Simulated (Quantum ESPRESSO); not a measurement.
**A series of single points on BN**

System: BN (F-43m, 2 atoms in the cell).
Method: Kohn-Sham DFT of a periodic cell, rev-vdW-DF2, PseudoDojo 0.4.1 SR PBE standard, no spin polarisation (Quantum ESPRESSO 7.5).

The 7 runs differ only in the geometry, by an even scaling of the cell at fixed fractional positions. The structure derives from a Materials Project entry.

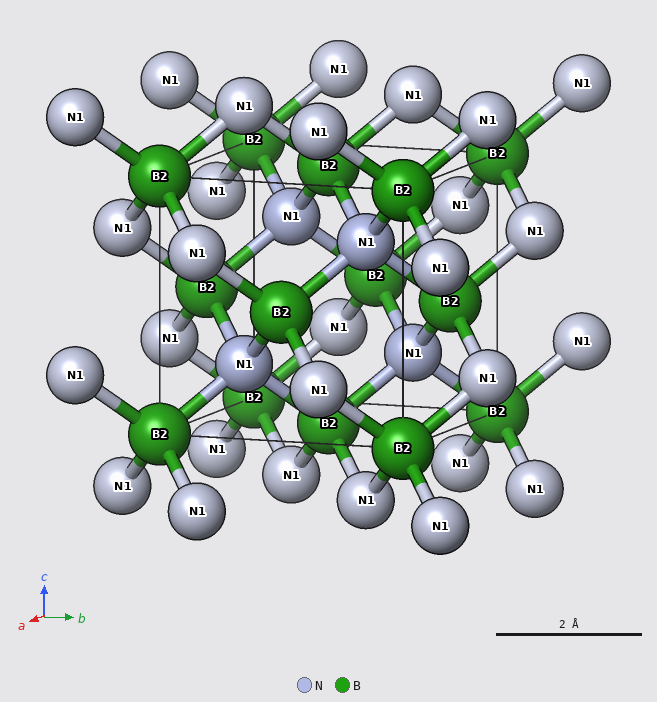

Figure 1. The structure of run 4 (ball-and-stick view of the cell 4 times as large as that of the calculation, set on its symmetry axes, seen slightly off an axis; neighbours outside the cell are drawn fainter; atoms are numbered from 1 in the order of the input).

### Input of run 4
```
&CONTROL
  calculation = 'scf'
  prefix = 'pwscf'
  outdir = './tmp'
  pseudo_dir = './pseudo'
  tprnfor = .true.
  tstress = .true.
  disk_io = 'nowf'
/
&SYSTEM
  ibrav = 0
  nat = 2
  ntyp = 2
  ecutwfc = 84
  nbnd = 9
  input_dft = 'vdw-df2-b86r'
  occupations = 'smearing'
  smearing = 'fd'
  degauss = 0.00367493
/
&ELECTRONS
  conv_thr = 4d-10
  electron_maxstep = 120
  mixing_beta = 0.5
/
ATOMIC_SPECIES
N     14.0070 N.upf
B     10.8100 B.upf
CELL_PARAMETERS angstrom
   0.0000000000    1.8130010000    1.8130010000
   1.8130010000    0.0000000000    1.8130010000
   1.8130010000    1.8130010000    0.0000000000
ATOMIC_POSITIONS crystal
N      0.2500000000    0.2500000000    0.2500000000
B      0.0000000000    0.0000000000    0.0000000000
K_POINTS automatic
13 13 13 0 0 0
```

Command:
```bash
OMP_NUM_THREADS=1 pw.x -in pw.in > pw.out
```

Run 5 differs from it as follows:
```diff
-   0.0000000000    1.8130010000    1.8130010000
-   1.8130010000    0.0000000000    1.8130010000
-   1.8130010000    1.8130010000    0.0000000000
+   0.0000000000    1.8250079791    1.8250079791
+   1.8250079791    0.0000000000    1.8250079791
+   1.8250079791    1.8250079791    0.0000000000
```

### Results, with one run withheld

| run | volume per atom (Å³) | free energy per atom, from the lowest run given (meV) | pressure (GPa) | gap on the mesh (eV) |
| --- | --- | --- | --- | --- |
| 1 | 5.602 | 24.91 | 24.55 | 4.69 |
| 2 | 5.721 | 10.17 | 15.21 | 4.66 |
| 3 | 5.840 | 2.07 | 6.70 | 4.63 |
| 4 | 5.959 | 0.00 | −1.04 | 4.60 |
| 5 | 6.078 | ? | ? | ? |
| 6 | 6.198 | 11.87 | −14.50 | 4.55 |
| 7 | 6.317 | 24.86 | −20.35 | 4.52 |

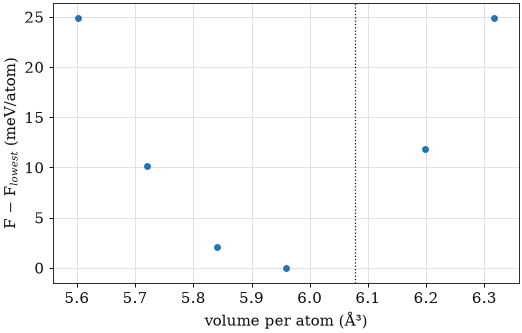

Figure 2. Free energy per atom of the runs given; the dotted line marks run 5.

Fit the runs given and predict run 5.

A cubic polynomial in V^(−2/3) (the Birch–Murnaghan form), fitted to the 6 runs given, misses them by at most 0.01 meV per atom. With x = V^(−2/3) − 0.30521 Å⁻², it reads F = −0.030727 + 140.34 x + 1.675e+05 x² − 82226 x³ (meV per atom). At run 5 it gives 3.39 meV per atom, and the run itself gives 3.43. The slope of the fit gives a pressure −dF/dV of −8.05 GPa there, and the run prints −8.09 GPa. The fit has its minimum at 5.943 Å³ per atom, where V d²F/dV² gives 373 GPa: the bulk modulus at this level, since symmetry fixes the shape and the positions. The gap on the mesh goes, without turning, from 4.69 eV in run 1 to 4.52 eV in run 7; run 5 has 4.58 eV. These are gaps of this functional on this mesh, which can miss the band edges; they aren't the measured gap.

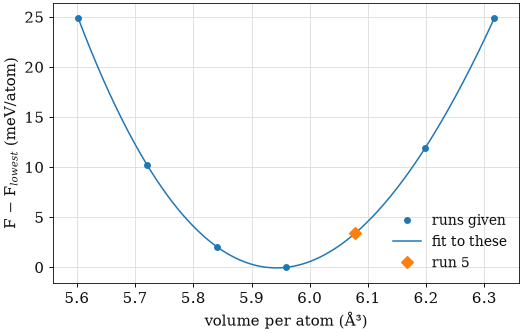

Figure 3. The fit and the withheld run.

### Some lines of the output (run 5)
```
[...]
     unit-cell volume          =      82.0391 (a.u.)^3
     number of k points=    84  Fermi-Dirac smearing, width (Ry)=  0.0037
     total energy              =     -26.81548482 Ry
     total energy              =     -26.85507989 Ry
     total energy              =     -26.85700731 Ry
     total energy              =     -26.85716591 Ry
     total energy              =     -26.85717667 Ry
     total energy              =     -26.85717783 Ry
     total energy              =     -26.85717784 Ry
     the Fermi energy is    12.8074 ev
!    total energy              =     -26.85717785 Ry
     The total energy is F=E-TS. E is the sum of the following terms:
     Computing stress (Cartesian axis) and pressure
          total   stress  (Ry/bohr**3)                   (kbar)     P=      -80.87
```

Notes: Also noted for this run: potentials made for another functional. Points of doubt noted for this run: potentials made for another functional.

Run times: 7 timed runs behind this (rev-vdW-DF2 single point; inputs of 2 atoms) took 86 to 94 s of wall time each (median 87 s), on one thread of Intel Xeon Platinum 8259CL (Skylake/Cascade Lake). The hosts were shared, so the times are rough.
